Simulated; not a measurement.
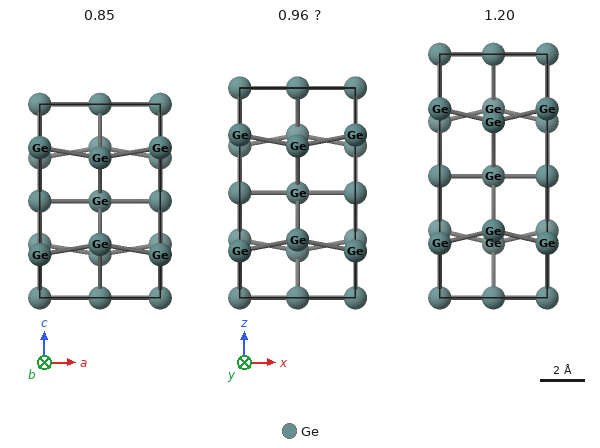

A scan of crystalline Ge (Fmmm): the ratio of the cell's length along z to its lengths across, counted as 1 for the reference, is changed at fixed volume (a c/a path), with the atoms kept at their fractional coordinates. x, y and z are the Cartesian axes of the input. Style: ball-and-stick. Shown: the conventional cell (4 times the calculation's cell), along the b axis. Lengths and directions refer to the drawn axes.

All numbers below come from DFT PBEsol, scalar-relativistic, plane waves, PAW. Settings: plane-wave cutoff 420 eV; k-point mesh 14 × 14 × 14; occupations gaussian; smearing width 0.15 eV; no spin polarisation. Energies (free energies at the smearing named) are counted from the relaxed crystal.

```csv
axial ratio over its reference value,energy change (meV/atom)
0.85,74.6
0.92,25.0
0.96,?
1.00,0.0
1.10,27.4
1.20,106.6
```

**One row is withheld. What is its energy?**

A straight line between the two neighbours gives 12.5 meV/atom. A cubic through the four nearest rows (0.85, 0.92, 1.00, 1.10) gives, with Lagrange weights, (−0.0853)(74.6) + (0.6111)(25.0) + (0.5133)(0.0) + (−0.0391)(27.4) = 7.8 meV/atom. The calculation gives 6.9 meV/atom, so the cubic is 0.9 meV/atom too high and the straight line 5.6 meV/atom too high, as the curve bends upwards here.

The whole profile:

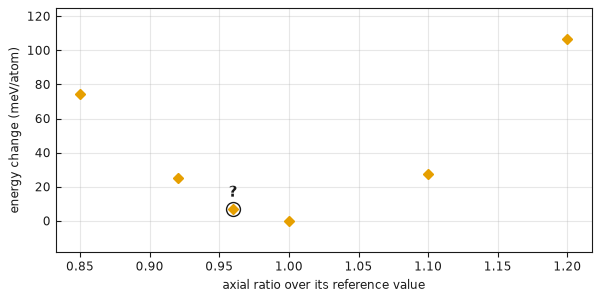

Run times: 6 of the runs behind this (PBEsol single point; inputs of 4 atoms) took 52 to 90 s of wall time each (median 72 s), on one thread of Intel Xeon Platinum 8259CL (Skylake/Cascade Lake). Launch command: `dft run input.yaml --threads 1 --pin off --max-ram 2560MiB --backend cpu --events-out ev --progress --plain --runs-dir out`. The hosts were shared with other jobs. The program was a development build.
